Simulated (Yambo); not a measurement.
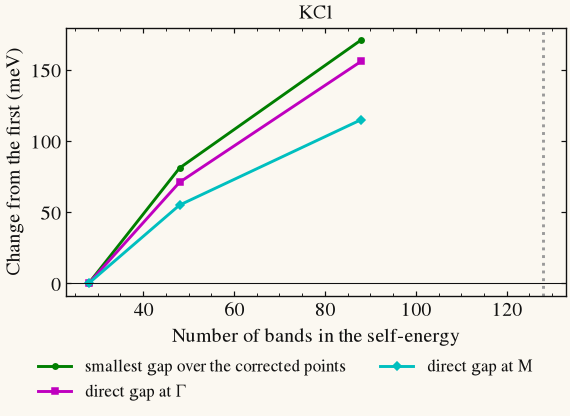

G0W0 gaps of CsCl-type KCl, space group Pm-3m (No. 221), 2 atoms in the cell (cubic a = 3.839 Å) as the number of bands in the self-energy is raised, all else fixed. Method: PBEsol, PseudoDojo 0.4.1 SR PBEsol standard, no spin polarisation, no spin-orbit coupling, 4×4×4 k mesh, 1007 eV cutoff, fixed occupations (Yambo 5.3.0).

| number of bands in the self-energy | smallest gap over the corrected points (eV) | direct gap at Γ (eV) | direct gap at M (eV) |
| --- | --- | --- | --- |
| 28 | 7.275 | 7.526 | 9.068 |
| 48 | 7.356 | 7.597 | 9.123 |
| 88 | 7.446 | 7.682 | 9.183 |

Question: Estimate the values at 128 (dotted line), and the limit.

Answer: Lines in 1/N (N being the number of bands in the self-energy) through the last three points give 7.461 eV for the smallest gap over the corrected points, 7.694 eV for the direct gap at Γ and 9.193 eV for the direct gap at M. The run gives 7.492, 7.725 and 9.216 eV. The same form through the last three runs, this one included, points to 7.57, 7.80 and 9.27 eV in the limit of this setting, but the form missed the last run by 0.03 eV, so that limit is no better.

The usual form of KCl is rocksalt. The settings that aren't varied aren't converged either.

Time and hardware: 4 timed runs behind this (inputs of 2 atoms) took 24 to 96 s of wall time each, on one thread of AMD EPYC 7R43 (Zen 3). The hosts were shared, so the times are rough. The ground-state runs before Yambo's aren't counted.
